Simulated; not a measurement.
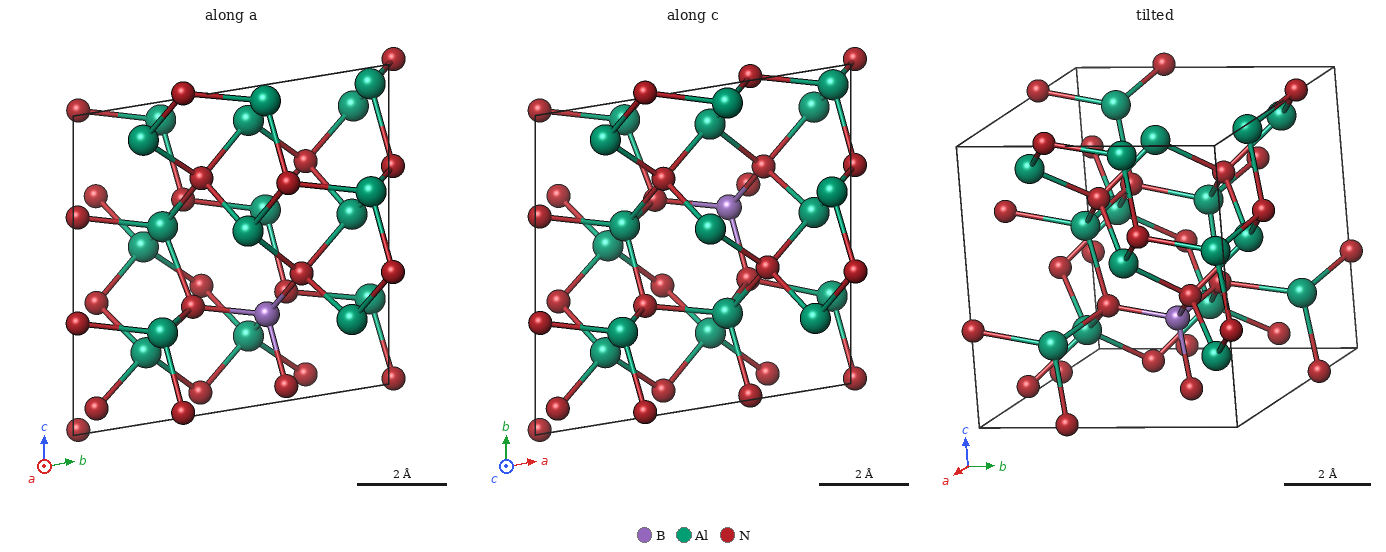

Structure drawing (ball-and-stick), viewed along the a axis, along the c axis and slightly off an axis. The edges of the simulation cell are marked.

Give a description of the structure.

Composition: Al$_{17}$BN$_{18}$. It belongs to space group R3m (No. 160) and has a rhombohedral (trigonal R) lattice. With Z = 1, the cell contains 17 Al, 1 B, 18 N. B bonds to four N in a tetrahedral arrangement at about 1.7 Å. Around each Al lie four N in a tetrahedral arrangement at about 1.9 to 2.0 Å. Neighbours within bonding distance: N 4. The bonds build a three-dimensional framework.

The cell started as a structure listed in the Materials Project, repeated into a supercell with a point defect put in. The atoms were relaxed in a fixed cell with DFT PBE, scalar-relativistic, plane waves, PAW.

Time and hardware: the PBE relaxation behind this (36 atoms in its input) needed 17 s (wall time) on 8 threads of Arm Neoverse V1, with a peak memory of 0.74 GiB. The host was shared, and the program was a development build.
